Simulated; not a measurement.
**Nudged elastic band, with input and output: Cs₁₁I₁₂ (charge −1) (part 1 of 3)**

Cs₁₁I₁₂ (defect cell, 23 atoms in the cell, total charge −1), computed with DFT PBEsol, scalar-relativistic, plane waves, PAW, no spin polarisation.

The structure derives from an entry of the Crystallography Open Database. It belongs to a series of runs on one base structure; here: band between the two ends.

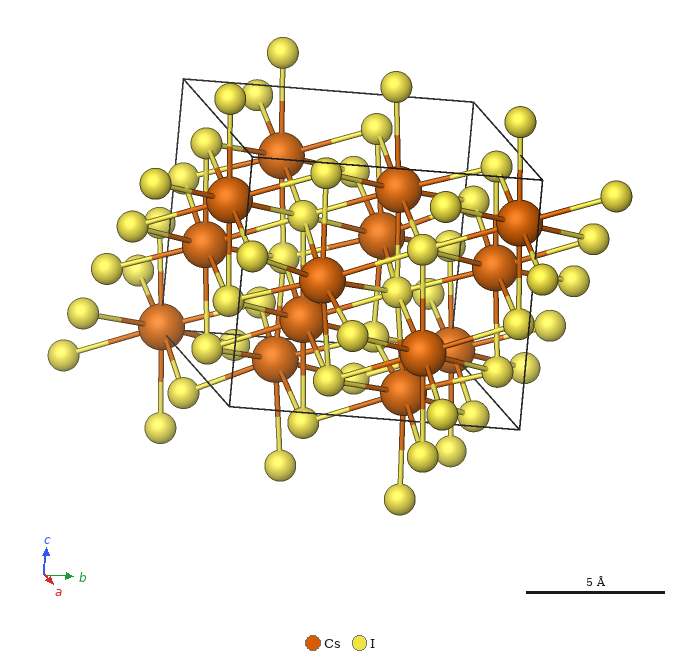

Fig. 1: The input geometry (ball-and-stick view of the cell of the calculation, seen slightly off an axis; bonded neighbours outside the cell are drawn too).

## Input file
```yaml
crystal:
  lattice:
    - [-4.5033237172, 4.5033237172, 9.0066474345]
    - [-9.0066474345, -4.5033237172, 4.5033237172]
    - [4.5033237172, -4.5033237172, 9.0066474345]
  atoms:
    - { symbol: Cs, position: [0.4868704397, 0.0, 0.4885326558] }
    - { symbol: Cs, position: [0.75, 0.0, 0.75] }
    - { symbol: Cs, position: [0.0131295603, 0.0, 0.0114673442] }
    - { symbol: Cs, position: [0.9165987351, 0.6668025298, 0.25] }
    - { symbol: Cs, position: [0.1699869803, 0.6833333014, 0.4900914991] }
    - { symbol: Cs, position: [0.4190243115, 0.6619513769, 0.75] }
    - { symbol: Cs, position: [0.6466797182, 0.6833333014, 0.0099085009] }
    - { symbol: Cs, position: [0.5834012649, 0.3331974702, 0.25] }
    - { symbol: Cs, position: [0.8533202818, 0.3166666986, 0.4900914991] }
    - { symbol: Cs, position: [0.0809756885, 0.3380486231, 0.75] }
    - { symbol: Cs, position: [0.3300130197, 0.3166666986, 0.0099085009] }
    - { symbol: I, position: [0.9477490289, 0.3455974921, 0.1204544798] }
    - { symbol: I, position: [0.206653479, 0.3455974921, 0.3795455202] }
    - { symbol: I, position: [0.4581624104, 0.3337626732, 0.625284597] }
    - { symbol: I, position: [0.7080749164, 0.3337626732, 0.874715403] }
    - { symbol: I, position: [0.6387542822, 0.0, 0.1197057031] }
    - { symbol: I, position: [0.8612457178, 0.0, 0.3802942969] }
    - { symbol: I, position: [0.1199250491, 0.0, 0.639276318] }
    - { symbol: I, position: [0.3800749509, 1.0, 0.860723682] }
    - { symbol: I, position: [0.293346521, 0.6544025079, 0.1204544798] }
    - { symbol: I, position: [0.5522509711, 0.6544025079, 0.3795455202] }
    - { symbol: I, position: [0.7919250836, 0.6662373268, 0.625284597] }
    - { symbol: I, position: [0.0418375896, 0.6662373268, 0.874715403] }
total_charge: -1
basis:
  ecutwfc: 420
kpoints:
  mp_grid: { grid: [2, 2, 2] }
hamiltonian:
  xc: pbesol
scf:
  occupations: { method: gaussian, width: 0.05 }
output:
  forces: true
neb:
  images: 5
  f_tol: 0.05
  max_iterations: 60
  order_check: false
  final_atoms:
    - { symbol: Cs, position: [0.5023578691, -0.0047157382, 0.5] }
    - { symbol: Cs, position: [0.7300128082, 0.0166665594, 0.7599084739] }
    - { symbol: Cs, position: [-6.76196e-05, 0.0001352392, 0.0] }
    - { symbol: Cs, position: [0.9366538585, 0.6500001072, 0.2400915261] }
    - { symbol: Cs, position: [0.1643087975, 0.6713824049, 0.5] }
    - { symbol: Cs, position: [0.4133460343, 0.6500001072, 0.7599084739] }
    - { symbol: Cs, position: [0.6667342863, 0.6665314274, 0.0] }
    - { symbol: Cs, position: [0.5702025252, 0.3333333333, 0.2385316126] }
    - { symbol: Cs, position: [0.8333333333, 0.3333333333, 0.5] }
    - { symbol: Cs, position: [0.0964641414, 0.3333333333, 0.7614683874] }
    - { symbol: Cs, position: [0.2533206323, 0.0166665594, 0.2400915261] }
    - { symbol: I, position: [0.9445791622, 0.3333333333, 0.1302952918] }
    - { symbol: I, position: [0.2032562049, 0.3333333333, 0.3892797201] }
    - { symbol: I, position: [0.4634104618, 0.3333333333, 0.6107202799] }
    - { symbol: I, position: [0.7220875045, 0.3333333333, 0.8697047082] }
    - { symbol: I, position: [0.6355826695, -0.0122622826, 0.1295462624] }
    - { symbol: I, position: [0.8752567007, -0.0004272172, 0.3752848856] }
    - { symbol: I, position: [0.1251705165, -0.0004272172, 0.6247151144] }
    - { symbol: I, position: [0.3766796131, 0.9877377174, 0.8704537376] }
    - { symbol: I, position: [0.2899870536, 0.6789289493, 0.1295462624] }
    - { symbol: I, position: [0.5414961502, 0.6670938839, 0.3752848856] }
    - { symbol: I, position: [0.7914099659, 0.6670938839, 0.6247151144] }
    - { symbol: I, position: [0.0310839972, 0.6789289493, 0.8704537376] }
  climbing: false
```

Command:
```bash
dft run input.yaml --threads 4 --pin off --max-ram 9216MiB --backend cpu --events-out ev --progress --plain --runs-dir out
```

## Output
```
Warning: neb: disabling space-group detection — the band's intermediate images generally break the endpoint symmetry, so no spatial operation reduces the k-mesh or symmetrises the density, except that a semilocal band can use its path's symmetry ahead of convergence; time reversal is kept, so that k and −k are solved as one point where they differ and the mesh holds both, and exact exchange and, on two spinor components, a DFT+U term hold to it where the run has them: on two components no moment then forms, and a state that bears one, which a typed moment (crystal.atoms[].spin; refused beside efield: under a hybrid functional) reaches, can lie lower, under hf by electronvolts; crystal.symmetry.detect: false (a key that needs symmetry detection or time reversal refuses this as the deck is read) with time_reversal: false beside it drops time reversal too
Engine: dft, x86_64-unknown-linux-gnu
Pseudopotentials: kind: paw
Pseudopotential: Cs, paw, valence charge 9, recommended cutoff 420 eV (normal), Cs.paw
Pseudopotential: I, paw, valence charge 17, recommended cutoff 420 eV (normal), I.paw
Functional definition: PBEsol
  exchange = pbesol_x
  correlation = pbesol_c
parallel-image band execution: 2 concurrent image workers
NEB image 0
Crystal: 23 atoms, lattice volume = 1095.925 Å³
Basis set: ecut = 420 eV, 21421 PW (Γ), exchange–correlation on 150×150×150 points (8 copies of the dense FFT grid, shifted against one another)
Bands: 183, of which v1, the nominal top of the filled ones, is band 152 counted from 1 (151 counted from 0)
Symmetry: 1 space group operations
k-points: 8
Non-local potential: Cs, projectors of the file, l = 0: 3, l = 1: 2, l = 2: 2, l = 3: 2
Non-local potential: I, projectors of the file, l = 0: 2, l = 1: 2, l = 2: 2, l = 3: 2
PAW form: soft (Blöchl's): semilocal exchange-correlation on the pseudo side does not see the compensation charge
PAW frozen core: Cs, regenerated for the run's functional, and the local potential with it (the file was generated under x = pbe(κ = 0.804, μ = 0.2195149727645171), c = pbe(β = 0.06672455060314922))
PAW frozen core: I, regenerated for the run's functional, and the local potential with it (the file was generated under x = pbe(κ = 0.804, μ = 0.2195149727645171), c = pbe(β = 0.06672455060314922))
PAW one-centre angular grid: Cs, 194 points (default); XC on 64 Gauss nodes
PAW one-centre angular grid: I, 590 points (default); XC on 64 Gauss nodes
Initial density: superposition of atomic densities (neutral atoms scaled as one to the charged cell's electrons: chi_scale 0, normalization atom), corrected by the library's trained network
Initial wavefunctions: pseudopotential atomic-orbital guess
Functional: x = pbesol(κ = 0.804, μ = 0.12345679012345678), c = pbesol(β = 0.046)
SCF iter   1: F=—  HF=-150660.835017 eV  |F-HF|=—  |Δ(HF+E_count)|=         —  Δρ=6.13e-3  dr2=5.91e-1  ethr=1.77e-3  ⟨swp⟩=14.5  Hψ=8219  notcnv=0  defer=18
preconditioner: auto → Resta (q_TF=auto, 2.203 Å⁻¹)  ε∞=2.9  [insulator: Δε(μ)=3.734 eV  Ē_g=10.266 eV  σ=0.050 eV  W_gap=1.00  n_scr=188 (ndim 8)  ℏωp=14.3 eV  f_vac=0.054  D(μ)=0.00/eV (n_scr^D=0)  ε∞_Penn≈2.9]
SCF iter   2: F=—  HF=-150660.603637 eV  |F-HF|=—  |Δ(HF+E_count)|=   2.31e-1  Δρ=2.43e-3  dr2=9.38e-2  ethr=1.94e-4  ⟨swp⟩=2.6  Hψ=2404  notcnv=0  defer=197
SCF iter   3: F=—  HF=-150660.575826 eV  |F-HF|=—  |Δ(HF+E_count)|=   2.78e-2  Δρ=3.44e-4  dr2=1.76e-3  ethr=3.09e-5  ⟨swp⟩=3.0  Hψ=2744  notcnv=0  defer=197
SCF iter   4: F=—  HF=-150660.577748 eV  |F-HF|=—  |Δ(HF+E_count)|=   1.92e-3  Δρ=1.12e-4  dr2=2.71e-4  ethr=5.79e-7  ⟨swp⟩=2.0  Hψ=2483  notcnv=0  defer=197
SCF iter   5: F=—  HF=-150660.577910 eV  |F-HF|=—  |Δ(HF+E_count)|=   1.62e-4  Δρ=4.10e-5  dr2=2.53e-5  ethr=8.90e-8  ⟨swp⟩=2.0  Hψ=2323  notcnv=0  defer=197
SCF iter   6: F=—  HF=-150660.578351 eV  |F-HF|=—  |Δ(HF+E_count)|=   4.41e-4  Δρ=1.04e-5  dr2=1.77e-6  ethr=8.32e-9  ⟨swp⟩=2.0  Hψ=2377  notcnv=0  defer=197
SCF iter   7: F=—  HF=-150660.578354 eV  |F-HF|=—  |Δ(HF+E_count)|=   3.05e-6  Δρ=4.48e-6  dr2=4.23e-7  ethr=5.84e-10  ⟨swp⟩=2.0  Hψ=2344  notcnv=0  defer=197
SCF iter   8: F=-150660.578355 eV  HF=-150660.578355 eV  |F-HF|=1.07e-7  |Δ(HF+E_count)|=   8.28e-7  Δρ=1.22e-6  dr2=3.91e-8  ethr=3.29e-11  ⟨swp⟩=3.0  Hψ=5323  notcnv=0
SCF 1 converged in 8 iterations: F = -150660.578355 eV  dr2 = 3.91e-8
  greatest PAW one-centre occupation: 0.999 electrons in one spin orbital (limit 2), on the I atom at site 17 (counted from 0), in its partial waves of l = 2
NSCF: frozen V_eff on 8 k-points
NEB image 6
SCF iter   1: F=—  HF=-150660.835068 eV  |F-HF|=—  |Δ(HF+E_count)|=         —  Δρ=6.13e-3  dr2=5.90e-1  ethr=1.77e-3  ⟨swp⟩=14.2  Hψ=8064  notcnv=0  defer=20
SCF iter   2: F=—  HF=-150660.603751 eV  |F-HF|=—  |Δ(HF+E_count)|=   2.31e-1  Δρ=2.43e-3  dr2=9.41e-2  ethr=1.94e-4  ⟨swp⟩=2.6  Hψ=2399  notcnv=0  defer=197
SCF iter   3: F=—  HF=-150660.575849 eV  |F-HF|=—  |Δ(HF+E_count)|=   2.79e-2  Δρ=3.43e-4  dr2=1.75e-3  ethr=3.10e-5  ⟨swp⟩=3.0  Hψ=2811  notcnv=0  defer=197
SCF iter   4: F=—  HF=-150660.577751 eV  |F-HF|=—  |Δ(HF+E_count)|=   1.90e-3  Δρ=1.15e-4  dr2=2.86e-4  ethr=5.76e-7  ⟨swp⟩=2.0  Hψ=2475  notcnv=0  defer=197
SCF iter   5: F=—  HF=-150660.577915 eV  |F-HF|=—  |Δ(HF+E_count)|=   1.64e-4  Δρ=4.17e-5  dr2=2.59e-5  ethr=9.40e-8  ⟨swp⟩=2.0  Hψ=2323  notcnv=0  defer=197
SCF iter   6: F=—  HF=-150660.578352 eV  |F-HF|=—  |Δ(HF+E_count)|=   4.37e-4  Δρ=1.06e-5  dr2=1.81e-6  ethr=8.52e-9  ⟨swp⟩=2.0  Hψ=2360  notcnv=0  defer=197
SCF iter   7: F=—  HF=-150660.578355 eV  |F-HF|=—  |Δ(HF+E_count)|=   3.05e-6  Δρ=4.47e-6  dr2=4.29e-7  ethr=5.96e-10  ⟨swp⟩=2.0  Hψ=2344  notcnv=0  defer=197
SCF iter   8: F=-150660.578356 eV  HF=-150660.578356 eV  |F-HF|=1.09e-7  |Δ(HF+E_count)|=   8.53e-7  Δρ=1.25e-6  dr2=4.02e-8  ethr=3.29e-11  ⟨swp⟩=3.0  Hψ=5323  notcnv=0
SCF 2 converged in 8 iterations: F = -150660.578356 eV  dr2 = 4.02e-8
[... from here on the iterations of each SCF are left out, up to the last one ...]
NSCF: frozen V_eff on 8 k-points
NEB end point (image 0): max|allowed force component| = 1.561e-2 eV/Å (the criterion of neb.relax_end_points is 1.000e-2)
NEB end point (image 6): max|allowed force component| = 1.562e-2 eV/Å (the criterion of neb.relax_end_points is 1.000e-2)
NEB image 1
preconditioner: auto → Resta (q_TF=auto, 2.203 Å⁻¹)  ε∞=2.9  [insulator: Δε(μ)=3.707 eV  Ē_g=10.260 eV  σ=0.050 eV  W_gap=1.00  n_scr=188 (ndim 8)  ℏωp=14.3 eV  f_vac=0.057  D(μ)=0.00/eV (n_scr^D=0)  ε∞_Penn≈2.9]
SCF 3 converged in 8 iterations: F = -150660.402315 eV  dr2 = 3.61e-8
NEB image 2
preconditioner: auto → Resta (q_TF=auto, 2.203 Å⁻¹)  ε∞=2.9  [insulator: Δε(μ)=3.651 eV  Ē_g=10.246 eV  σ=0.050 eV  W_gap=1.00  n_scr=188 (ndim 8)  ℏωp=14.3 eV  f_vac=0.065  D(μ)=0.00/eV (n_scr^D=0)  ε∞_Penn≈2.9]
SCF 4 converged in 8 iterations: F = -150659.995440 eV  dr2 = 4.34e-8
NEB image 3
preconditioner: auto → Resta (q_TF=auto, 2.203 Å⁻¹)  ε∞=2.9  [insulator: Δε(μ)=3.611 eV  Ē_g=10.239 eV  σ=0.050 eV  W_gap=1.00  n_scr=188 (ndim 8)  ℏωp=14.3 eV  f_vac=0.067  D(μ)=0.00/eV (n_scr^D=0)  ε∞_Penn≈2.9]
SCF 5 converged in 8 iterations: F = -150659.756220 eV  dr2 = 4.08e-8
NEB image 4
SCF 6 converged in 8 iterations: F = -150659.995441 eV  dr2 = 4.25e-8
NEB image 5
SCF 7 converged in 8 iterations: F = -150660.402315 eV  dr2 = 3.66e-8
NEB iter   1: max|band force component| = 5.427e-1 eV/Å  barrier→ = 0.8221 eV  barrier← = 0.8221 eV  Δτ_max = 0.2000 Å  (56 SCF iters)
NEB image 1
Initial density: handed on by an earlier stage of this run
Initial wavefunctions: those handed on with the density
eigensolver tolerance schedule calibrated: the retry pair's looser diagonalisation under-reported the residual by θ = 0.22 (0.11/decade); ethr = c·dr2/N_el runs at the constant in force after the calibration composes with the one it found (an armed cap, an earlier calibration), c = 8.7e-2
preconditioner: auto → Resta (q_TF=auto, 2.203 Å⁻¹)  ε∞=2.9  [insulator: Δε(μ)=3.810 eV  Ē_g=10.309 eV  σ=0.050 eV  W_gap=1.00  n_scr=188 (ndim 8)  ℏωp=14.3 eV  f_vac=0.049  D(μ)=0.00/eV (n_scr^D=0)  ε∞_Penn≈2.9]
SCF 8 converged in 7 iterations: F = -150660.443703 eV  dr2 = 1.15e-8
NEB image 2
preconditioner: auto → Resta (q_TF=auto, 2.203 Å⁻¹)  ε∞=2.9  [insulator: Δε(μ)=3.720 eV  Ē_g=10.290 eV  σ=0.050 eV  W_gap=1.00  n_scr=188 (ndim 8)  ℏωp=14.3 eV  f_vac=0.057  D(μ)=0.00/eV (n_scr^D=0)  ε∞_Penn≈2.9]
SCF 9 converged in 7 iterations: F = -150660.202823 eV  dr2 = 5.03e-8
NEB image 3
preconditioner: auto → Resta (q_TF=auto, 2.203 Å⁻¹)  ε∞=2.9  [insulator: Δε(μ)=3.658 eV  Ē_g=10.280 eV  σ=0.050 eV  W_gap=1.00  n_scr=188 (ndim 8)  ℏωp=14.3 eV  f_vac=0.061  D(μ)=0.00/eV (n_scr^D=0)  ε∞_Penn≈2.9]
SCF 10 converged in 7 iterations: F = -150660.082454 eV  dr2 = 7.85e-8
NEB image 4
preconditioner: auto → Resta (q_TF=auto, 2.203 Å⁻¹)  ε∞=2.9  [insulator: Δε(μ)=3.720 eV  Ē_g=10.290 eV  σ=0.050 eV  W_gap=1.00  n_scr=188 (ndim 8)  ℏωp=14.3 eV  f_vac=0.058  D(μ)=0.00/eV (n_scr^D=0)  ε∞_Penn≈2.9]
SCF 11 converged in 7 iterations: F = -150660.202821 eV  dr2 = 5.04e-8
NEB image 5
eigensolver tolerance schedule calibrated: the retry pair's looser diagonalisation under-reported the residual by θ = 0.23 (0.11/decade); ethr = c·dr2/N_el runs at the constant in force after the calibration composes with the one it found (an armed cap, an earlier calibration), c = 8.5e-2
SCF 12 converged in 7 iterations: F = -150660.443702 eV  dr2 = 1.08e-8
NEB iter   2: max|band force component| = 6.662e-2 eV/Å  barrier→ = 0.4959 eV  barrier← = 0.4959 eV  Δτ_max = 0.0394 Å  (35 SCF iters)
NEB image 1
preconditioner: auto → Resta (q_TF=auto, 2.203 Å⁻¹)  ε∞=2.9  [insulator: Δε(μ)=3.812 eV  Ē_g=10.308 eV  σ=0.050 eV  W_gap=1.00  n_scr=188 (ndim 8)  ℏωp=14.3 eV  f_vac=0.049  D(μ)=0.00/eV (n_scr^D=0)  ε∞_Penn≈2.9]
SCF 13 converged in 6 iterations: F = -150660.455412 eV  dr2 = 6.56e-8
NEB image 2
preconditioner: auto → Resta (q_TF=auto, 2.203 Å⁻¹)  ε∞=2.9  [insulator: Δε(μ)=3.736 eV  Ē_g=10.293 eV  σ=0.050 eV  W_gap=1.00  n_scr=188 (ndim 8)  ℏωp=14.3 eV  f_vac=0.058  D(μ)=0.00/eV (n_scr^D=0)  ε∞_Penn≈2.9]
SCF 14 converged in 6 iterations: F = -150660.216962 eV  dr2 = 6.93e-8
NEB image 3
preconditioner: auto → Resta (q_TF=auto, 2.203 Å⁻¹)  ε∞=2.9  [insulator: Δε(μ)=3.684 eV  Ē_g=10.284 eV  σ=0.050 eV  W_gap=1.00  n_scr=188 (ndim 8)  ℏωp=14.3 eV  f_vac=0.061  D(μ)=0.00/eV (n_scr^D=0)  ε∞_Penn≈2.9]
SCF 15 converged in 6 iterations: F = -150660.094792 eV  dr2 = 6.79e-8
NEB image 4
SCF 16 converged in 6 iterations: F = -150660.216962 eV  dr2 = 6.93e-8
NEB image 5
iter 1 solved again at ethr=8.93e-6 eV; its pass at ethr=3.10e-3 eV (dr2=2.71e-2 eV) is discarded
SCF iter   1: F=—  HF=-150660.465798 eV  |F-HF|=—  |Δ(HF+E_count)|=         —  Δρ=1.35e-3  dr2=3.44e-2  ethr=8.93e-6  ⟨swp⟩=3.5  Hψ=6368  notcnv=0  defer=6
SCF iter   2: F=—  HF=-150660.455716 eV  |F-HF|=—  |Δ(HF+E_count)|=   1.01e-2  Δρ=5.15e-4  dr2=2.51e-3  ethr=8.93e-6  ⟨swp⟩=2.4  Hψ=2723  notcnv=0  defer=4
SCF iter   3: F=—  HF=-150660.455019 eV  |F-HF|=—  |Δ(HF+E_count)|=   6.97e-4  Δρ=1.81e-4  dr2=1.72e-4  ethr=8.27e-7  ⟨swp⟩=2.0  Hψ=2707  notcnv=0  defer=2
SCF iter   4: F=—  HF=-150660.455005 eV  |F-HF|=—  |Δ(HF+E_count)|=   1.37e-5  Δρ=2.28e-5  dr2=8.44e-6  ethr=5.64e-8  ⟨swp⟩=2.0  Hψ=2515  notcnv=0  defer=2
SCF iter   5: F=—  HF=-150660.455411 eV  |F-HF|=—  |Δ(HF+E_count)|=   4.06e-4  Δρ=6.88e-6  dr2=5.41e-7  ethr=2.78e-9  ⟨swp⟩=2.1  Hψ=2013  notcnv=0  defer=2
SCF iter   6: F=-150660.455412 eV  HF=-150660.455412 eV  |F-HF|=2.22e-8  |Δ(HF+E_count)|=   3.28e-7  Δρ=2.70e-6  dr2=6.69e-8  ethr=3.29e-11  ⟨swp⟩=4.6  Hψ=4677  notcnv=0
SCF 17 converged in 6 iterations: F = -150660.455412 eV  dr2 = 6.69e-8
NEB image 1
NSCF: frozen V_eff on 8 k-points
NEB image 2
NSCF: frozen V_eff on 8 k-points
NEB image 4
NSCF: frozen V_eff on 8 k-points
NEB image 5
NSCF: frozen V_eff on 8 k-points
NEB image 3
NSCF: frozen V_eff on 8 k-points
the band table was solved once a step of the walk had ended and its energy, with any forces and stress, was formed, with the checks that follow a solve (6803 applications of the Hamiltonian). They found nothing against the state; the energy, forces and stress were not computed again (output.eigenvalues in the input reference)
NEB iter   3: max|band force component| = 3.426e-2 eV/Å  barrier→ = 0.4836 eV  barrier← = 0.4836 eV  Δτ_max = 0.0000 Å  (30 SCF iters)
```

Run time: the PBEsol path search behind this (23 atoms in its input) took 6.6 min on 4 threads (processor not recorded). The program was a development build.
